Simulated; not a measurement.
A point defect in Hf3N4. A set of calculations on one system.

Supercell: a = 6.82 Å, b = 8.64 Å, c = 9.02 Å, α = 94.28°, β = 100.89°, γ = 101.38°.

All numbers below come from DFT PBE, scalar-relativistic, plane waves, PAW.

Core electrons are frozen (PAW), so the maps are meaningful between the atoms, not at the nuclei.

Part 1: The defect

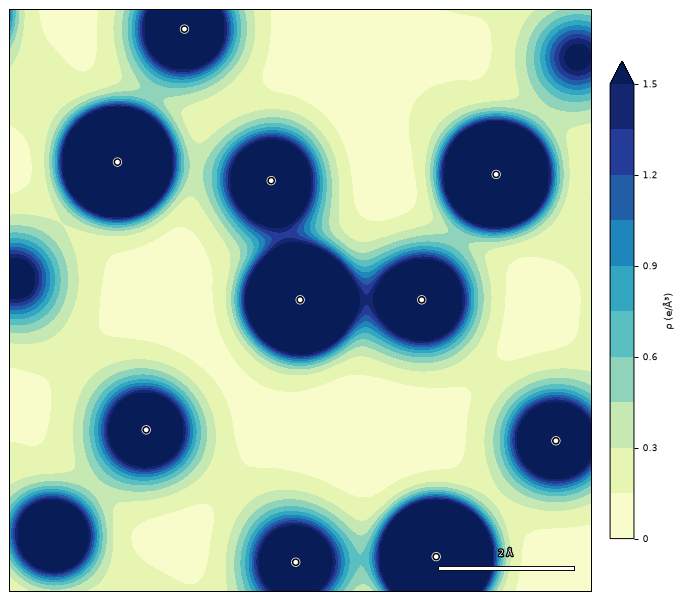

A point defect in Hf3N4, in a 42-site supercell (relaxed): valence pseudo-density, on a plane through the defect site (centre) and two of its neighbours; periodic copies of the defect may show near the edges. Circles mark nuclei.

Host space group R-3m; k mesh 2×2×2, Gaussian smearing of 0.05 eV; spin-polarised. The whole host distorts in the relaxation (its database cell isn't a minimum at this level), so more than the defect changes. The host cell comes from a database of computed structures, not from a measurement. Periodic copies of the defect are only 6.8 Å apart, so its states may overlap. The defect started at one place with small seeded moments; other sites and spin states weren't tried.

Q: Which defect is it: interstitial H, W on a hafnium site or a hafnium vacancy?

A: W on a hafnium site: the site holds an atom whose density differs from that of its host twins. Counted by group (filled d shells left out), the cell holds 2 valence electrons more than the perfect one, and no moment.

Part 2: States near the Fermi level

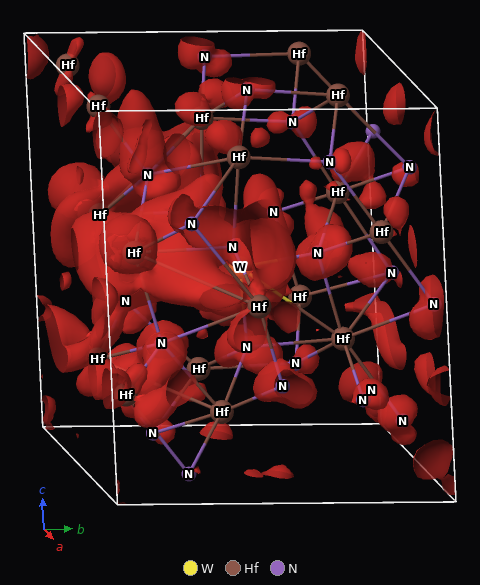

W on a hafnium site in Hf3N4 (42-site supercell, relaxed). Density of the Kohn–Sham states between −0.25 and +0.25 eV from the Fermi level, scaled to one electron: red surface at 0.004 1/Å³, in the supercell (defect at the centre) seen slightly off an axis.

Q: Is this a localised defect state, and where does it sit?

A: The summed density of these states is spread over much of the cell: about 25 % lies on the five atoms within 1.9 Å of the site, out of 42. The largest shares are on the W atom at the site (15 %) and two Hf atoms 3.5 Å from the site (15 % together). Shares are sums over atomic cells sized by the Bader volumes. The cell has no gap at its Fermi level, and in so small a cell a shallow state also piles up near the site, so this doesn't show a bound level. Projected on a minimal set of atomic orbitals, a measure other than the cells, its character is Hf 5d (55 %), N 2p (20 %) and W 5d (15 %). The window holds 3.2 one-electron states a cell. The perfect supercell's gap on this k mesh is 1.1 eV (semilocal functionals narrow gaps, and a coarse mesh can miss the band edges).

Part 3: Changing the charge

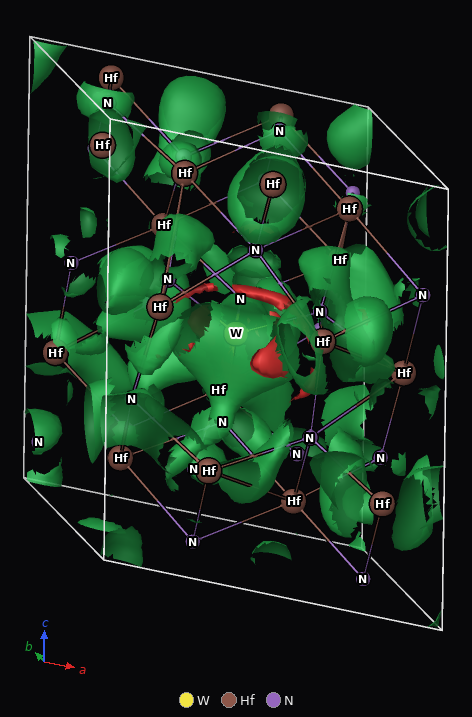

W on a hafnium site in Hf3N4 (42-site supercell, charge +1 at the neutral defect's positions). Change of density from the neutral defect, for each electron removed, positive where density is lost: green surfaces at +0.004 and red ones at −0.004 1/Å³, in the supercell (defect at the centre) seen slightly off an axis (the regions close to the nuclei are left out). Cores are masked to 1.0 Å (W), 1.0 Å (Hf) and 0.6 Å (N).

Host space group R-3m; k mesh 2×2×2, Gaussian smearing of 0.05 eV; spin-polarised; the charge is compensated by a uniform background, with no correction for the cell's size. The whole host distorts in the relaxation (its database cell isn't a minimum at this level), so more than the defect changes. The W atom has relaxed 0.5 Å away from where it was put; distances are from its end position. The host cell comes from a database of computed structures, not from a measurement. Periodic copies of the defect are only 6.8 Å apart, so its states may overlap. The defect started at one place with small seeded moments; other sites and spin states weren't tried.

Q: Where does the charge come from or go?

A: The map is the change of the whole density, so it holds the host's screening as well as the carrier: under 10 % of it stands above the even share that like atoms far from the site hold, and about 15 % lies on the five atoms within 1.9 Å of the site, out of 42.
Shares are sums over atomic cells sized by the Bader volumes.
Neither charge state keeps a moment in this calculation; in the one with an odd electron count both spins share partly filled bands, which isn't shown to be the ground state.
The charged cell has no gap at its Fermi level and the moment changes by less than the charge: the charge is exchanged largely with partly filled bands or levels, so in this small cell it isn't a clean charge state of the defect, whatever the isolated defect does.
The neutral cell has no gap at its Fermi level: its highest electrons sit in a partly filled band, so moments needn't be whole; PBE's narrow gaps, its spreading of carriers and the small cell can add to this.

Run times: 5.2 min (neutral defect), 29 s (perfect supercell), 9.4 min (state densities) and 4.2 min (charged defect), on 4 threads of AMD EPYC 7R43 64-Core Processor (Zen 3), on a shared host.
